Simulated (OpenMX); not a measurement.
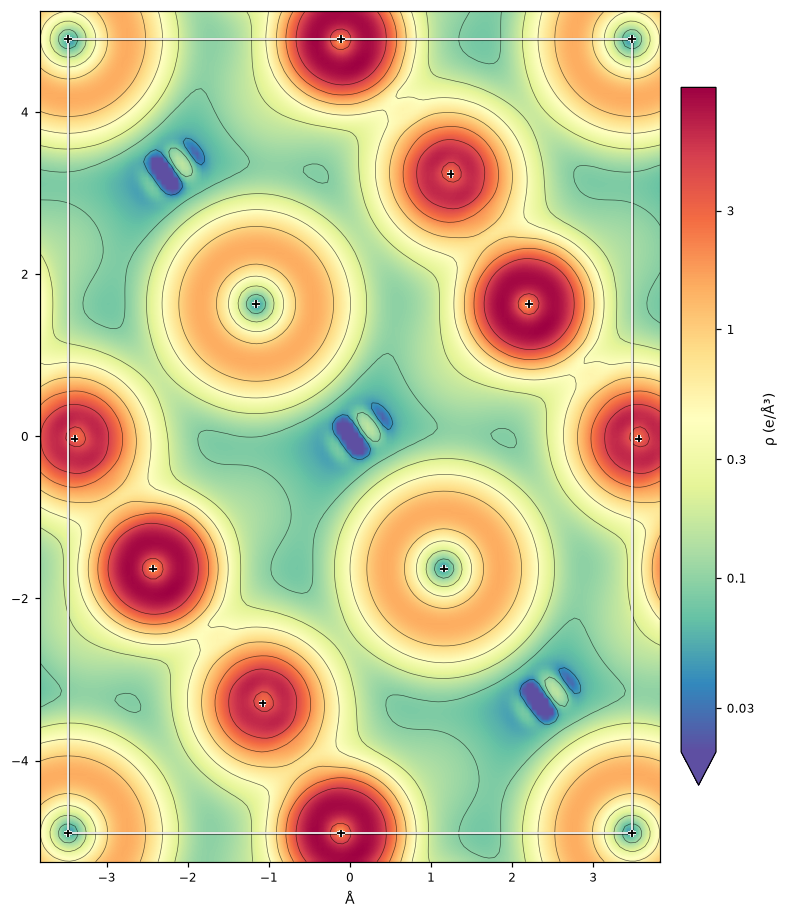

The valence electron density on a plane through atoms (crosses mark nuclei in the plane).

All numbers below come from Kohn-Sham DFT of a periodic cell, PBE, OpenMX 2013 PBE set (OpenMX 3.8.5).

Candidates:
A. TiAl, a = 3.18 Å, b = 3.18 Å, c = 3.18 Å, α = 90.00°, β = 90.00°, γ = 90.00°. Space group P4mm; a structure from a database of computed crystals, not necessarily the ambient phase; changed on purpose from its base cell (atoms moved at random by about 0.05 A).
B. BaTiO₃, a = 5.65 Å, b = 5.65 Å, c = 6.96 Å, α = 90.00°, β = 90.00°, γ = 120.00°. Space group R3m; computed pressure about 7 GPa in this cell.
C. Ti, a = 4.06 Å, b = 4.06 Å, c = 4.06 Å, α = 90.00°, β = 90.00°, γ = 90.00°. Space group Fm-3m; computed pressure about 4 GPa in this cell.

**Which candidate gave the map?**

Candidate B: BaTiO₃ on the (110) plane of the conventional cell, which holds Ba, Ti and O. Ti–O (1.87 Å): ρ at the midpoint is about 0.74 e/Å³. Ba–O (2.79 Å): ρ at the midpoint is about 0.2 e/Å³, with its minimum of 0.17 e/Å³ about 1.5 Å from Ba.

Cost: 3 timed runs behind this (PBE single point) took 34 s to 7.8 min of wall time each, on one thread of Arm Neoverse V2 or Intel Xeon 6975P-C (Granite Rapids). Launch command of the longest: `openmx BaTiO3.dat -nt 1 > BaTiO3.std`. The hosts were shared, so the times are rough.
